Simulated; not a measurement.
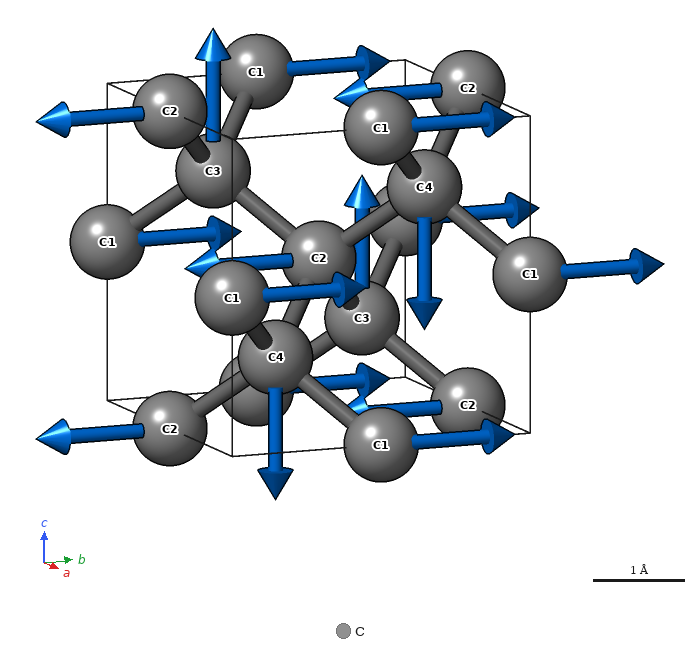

The lowest mode of crystalline C, space group Fd-3m (No. 227), at the zone centre of a doubled cell. The blue arrows give the relative displacements of the atoms. The picture is a ball-and-stick view of the conventional cell (2 times the calculation's cell), seen slightly off an axis. Lengths and directions refer to the drawn axes.

These are results of DFT r2SCAN, scalar-relativistic, plane waves, PAW, not measurements. Set-up: plane-wave cutoff 500 eV; k-point mesh 10 × 10 × 6; occupations gaussian; smearing width 0.05 eV; no spin polarisation.

Frequencies are those without the non-analytic (LO–TO) term.

### Is the structure stable against all modes at this point?

Yes: this softest mode has a real frequency, and so have all others here. That speaks for this wave vector alone: the rest of the zone isn't judged here. This is a doubly degenerate mode (one member of the set is drawn) at 24.0 THz, the lowest level (the three translations aside). Atoms of one kind move against one another, with no net shift of their sublattice; the C–C bond lengths don't change to first order, so for these it is a bending, tilting or sliding motion. It changes sign from one half of the doubled cell to the other: it belongs to the zone boundary, q = (0, 1/2, 1/2) in the reciprocal vectors of the undoubled cell.

The r2SCAN phonon run behind this took 17 s on 2 threads of Intel Xeon Platinum 8375C (Ice Lake), with a peak memory of 0.58 GiB. The command was `dft run input.yaml --threads 2 --pin off --max-ram 5120MiB --backend cpu --events-out ev --progress --plain --runs-dir out`. The host was shared, so the time is rough. The program was a development build.
